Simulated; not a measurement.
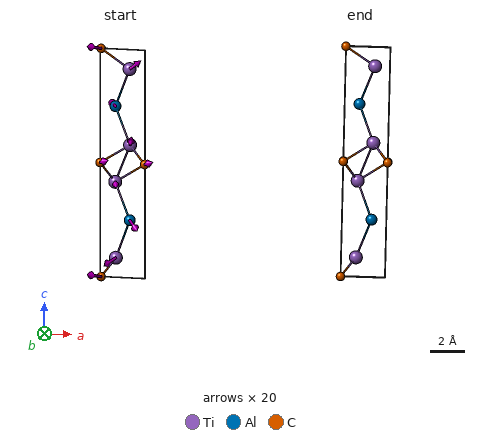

The structure of a crystal of Ti2AlC (set up in P1) (coarse preliminary run) before (left) and after (right) a relaxation, at one scale. The purple arrows give the displacements (the part carried along by the change of the cell is left out), 20 times their true length.

The picture is a ball-and-stick view of the cell of the calculation, seen along the b axis.

These are results of DFT PBE, scalar-relativistic, plane waves, PAW, not measurements. Set-up: plane-wave cutoff 420 eV; k-point mesh 12 × 12 × 2; occupations gaussian; smearing width 0.2 eV; no spin polarisation; cell and atoms relaxed; force threshold 0.025 eV/Å; at most 60 steps.

**Summarise the run.**

The run was cut off at its time limit before it had confirmed the relaxation, so the last structure need not be the relaxed one. The energy falls by 42.2 meV per atom in 2 geometry steps. The largest force component goes from 1.4 to 0.04 eV/Å. Pressure: 5.65 GPa at the start and 0.06 GPa at the end. The largest move relative to the cell is that of an Al atom, 0.092 Å roughly along [−1 3 0]. Largest moves by element: Al 0.092 Å, C 0.068 Å, Ti 0.061 Å. Cell: a 3.067 → 3.066 Å (0.0 %), b 3.001 → 3.065 Å (+2.1 %), c 13.615 → 13.731 Å (+0.9 %), α 91.1° → 90.0°, β 91.8° → 90.0°, γ 119.8° → 120.0°. Volume +2.9 %. Near-neighbour distances that change, for instance: Ti–Ti 2.747 → 2.897 Å, C–Ti 1.985 → 2.108 Å, Al–Ti 2.777 → 2.891 Å, Al–Ti 2.987 → 2.891 Å. Bond angles that change, for instance: Ti–C–Ti 82.6° → 86.8°, Ti–Al–Ti 140.3° → 144.4°, Ti–C–Ti 90.7° → 86.8°. The space group (tolerance 0.01 Å) goes from P1 (No. 1) to P6_3/mmc (No. 194).

Cost: the PBE cell relaxation behind this (8 atoms in its input) was stopped at its time limit after 8.7 min of wall time on one thread of Intel Xeon at 2.5 GHz (Skylake/Cascade Lake), with a peak memory of 0.74 GiB. The command was `dft run input.yaml --threads 1 --pin off --max-ram 2560MiB --backend cpu --events-out ev --progress --plain --runs-dir out`. The host was shared, and the program was a development build.
